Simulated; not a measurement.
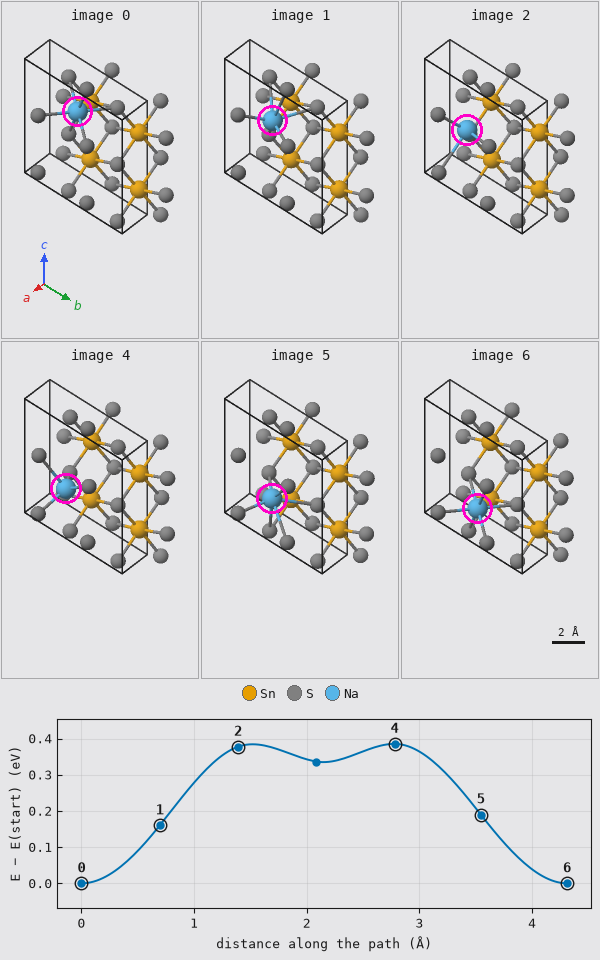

A search for the minimum-energy path of a defect cell of composition NaSn$_{4}$S$_{8}$ (cell charge +1) (13 atoms in the cell) by the nudged elastic band. Images are numbered from 0 (start) to 6 (end). Style: ball-and-stick. Shown: the simulation cell (origin moved), slightly off an axis. The moving atom is ringed, with any periodic copies. Bonds to atoms that aren't drawn are left out.

All numbers below come from an electronic-structure code, DFT PBE, scalar-relativistic, plane waves, PAW. Run with plane-wave cutoff 420 eV; k-point mesh 2 × 2 × 2; Gaussian smearing 0.02 eV; 5 movable images; climbing image.

What happens along the path, and what is the barrier?

Answer. The two ends have the same energy, and the highest point, image 4, lies 0.39 eV above the start. The profile has 2 maxima (images 2, 4) with a dip at image 3 (+0.34 eV), so the process runs in steps. The path has more than one stage, and so few images may leave a stage unresolved. The Na atom travels furthest, 3.70 Å from end to end, along −c, on a path that bends up to 1.05 Å away from the straight line. At the highest image its nearest neighbour (S) is 2.50 Å away, against 2.88 Å at the start, and the surrounding atoms stand up to 0.20 Å off the mean of their end positions. The band converged in 17 iterations. The largest component of the band force went from 2.6 to 0.02 eV/Å. The climbing image converged on the top of the path. Its curvatures weren't checked.

Limits of the set-up: the periodic images lie only 6.8 Å apart, so the values are limited by the cell's size; the cell is charged, on a uniform background, and energies carry no finite-size correction.

Run time: a run of the PBE path search behind this (13 atoms in its input) took 2.5 min of wall time on 4 threads of Intel Xeon 6975P-C (Granite Rapids), with a peak memory of 1.7 GiB. The command was `dft run input.yaml --threads 4 --pin off --max-ram 8192MiB --backend cpu --events-out ev --progress --plain --runs-dir out`. The host was shared, and the program was a development build.
